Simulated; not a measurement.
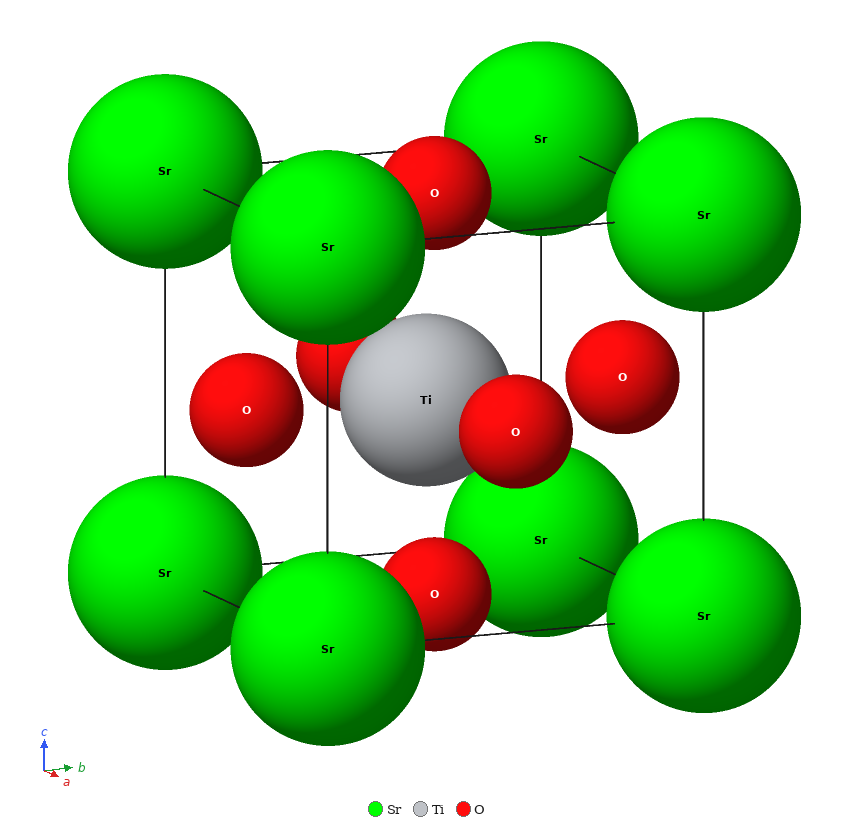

Crystal structure, spheres-only style, seen slightly off an axis. The conventional unit cell is outlined; an atom on or near a face, edge or corner is repeated at each equivalent position.

SrTiO₃, space group Pm (No. 6), a = 3.94 Å, b = 3.94 Å, c = 3.94 Å, α = 90.00°, β = 90.00°, γ = 90.00°.

Theory: DFT PBE, scalar-relativistic, plane waves, PAW. Numerical settings: plane-wave cutoff 420 eV, k-grid 8×8×8, Gaussian smearing of 0.05 eV, no spin polarisation.

### Does it come out as a metal, or with a gap?

A semiconductor at this level, with a gap of 2.12 eV on the k-mesh (the true edges may lie between mesh points, so the gap can be somewhat smaller).

### What pressure does the calculation give for this cell?

The computed pressure is 3.2 GPa (compressed: it would expand). The stress isn't hydrostatic: its largest component is 6.9 GPa in size.

Provenance: a structure as deposited in the Crystallography Open Database. The cell was then strained or its atoms displaced on purpose. A calculation with the program used it as input.

At this level of theory the run's own cell isn't at rest (forces up to 1.7 eV/Å), so its distances can differ from those at equilibrium, the more so the softer the solid.

Timing: the PBE single point behind this (5 atoms in its input) took 5.8 s of wall time on 2 threads of Intel Xeon 6975P-C (Granite Rapids), with a peak memory of 0.55 GiB. Launch command: `dft run input.yaml --threads 2 --pin off --max-ram 5120MiB --backend cpu --events-out ev --progress --plain --runs-dir out`. The host was shared, and the program was a development build.
